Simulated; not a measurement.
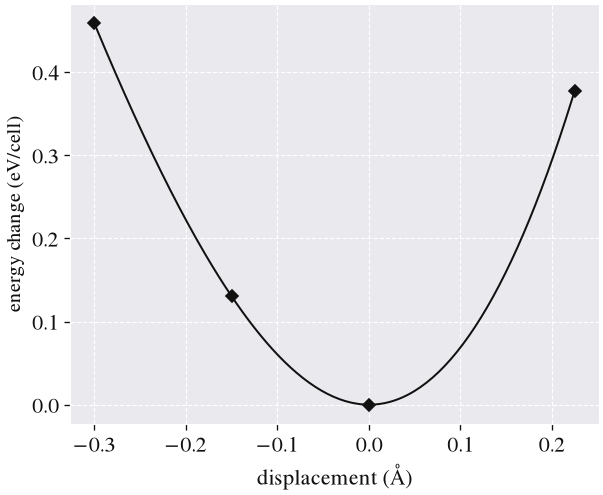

The picture above shows the energy change against displacement for MoS₂, space group P-3m1 (No. 164).

Structure:
```xyz
12
Lattice="0.0000 0.0000 6.1247 3.1412 5.4407 0.0000 -6.2824 0.0000 0.0000" Properties=species:S:1:pos:R:3 pbc="T T T"
Mo   -3.1412    0.0000    3.0624
Mo    0.0000    0.0000    3.0624
Mo   -1.5706    2.7203    3.0624
Mo    1.5706    2.7203    3.0624
S    -3.1412    1.8136    1.4764
S     0.0000    1.8136    1.4764
S    -1.5706    4.5339    1.4764
S     1.5706    4.5339    1.4764
S    -1.5706    0.9068    4.6483
S    -4.7118    0.9068    4.6483
S     0.0000    3.6271    4.6483
S    -3.1412    3.6271    4.6483
```

Method: one atom of a crystal moved along a line, all else fixed, by plane-wave density functional theory with PAW datasets, free energies less that of the undisturbed cell, pressure positive in compression; scalar-relativistic. Level: PBEsol, no spin polarisation.

| setting | value |
| --- | --- |
| wave cutoff | 420 eV |
| k mesh | 8×12×12 |
| occupations | Gaussian |
| smearing width | 0.15 eV |
| k shift | (0, 0, 0) (mesh steps) |
| start | relaxed |
| moved atom | 5 |
| direction | (0, 0, 1) (Cartesian unit vector) |

From this curve and the settings, what does the calculation give for the force along the direction (sum over moved atoms) and pressure at the same points?

The force along the direction (sum over moved atoms) falls from 2.65 eV/Å at displacement −0.300 Å to −3.54 eV/Å at 0.225 Å, and changes sign near 0.00 Å. The pressure rises from −2.696 GPa at displacement −0.300 Å to 3.446 GPa at 0.225 Å, and changes sign near 0.00 Å.

```json
{"displacement (Å)": "-0.300", "force along the direction (sum over moved atoms) (eV/Å)": "2.65", "pressure (GPa)": "-2.696"}
{"displacement (Å)": "-0.150", "force along the direction (sum over moved atoms) (eV/Å)": "1.63", "pressure (GPa)": "-1.562"}
{"displacement (Å)": "0.000", "force along the direction (sum over moved atoms) (eV/Å)": "0.00", "pressure (GPa)": "0.040"}
{"displacement (Å)": "0.225", "force along the direction (sum over moved atoms) (eV/Å)": "-3.54", "pressure (GPa)": "3.446"}
```

Time and hardware: 4 of the runs behind this (PBEsol single point; inputs of 12 atoms) took 2.4 to 3.8 min of wall time each, on one thread of Arm Neoverse V1. Launch command: `dft run input.yaml --threads 1 --pin off --max-ram 2560MiB --backend cpu --events-out ev --progress --plain --runs-dir out`. The hosts were shared with other jobs. The program was a development build.
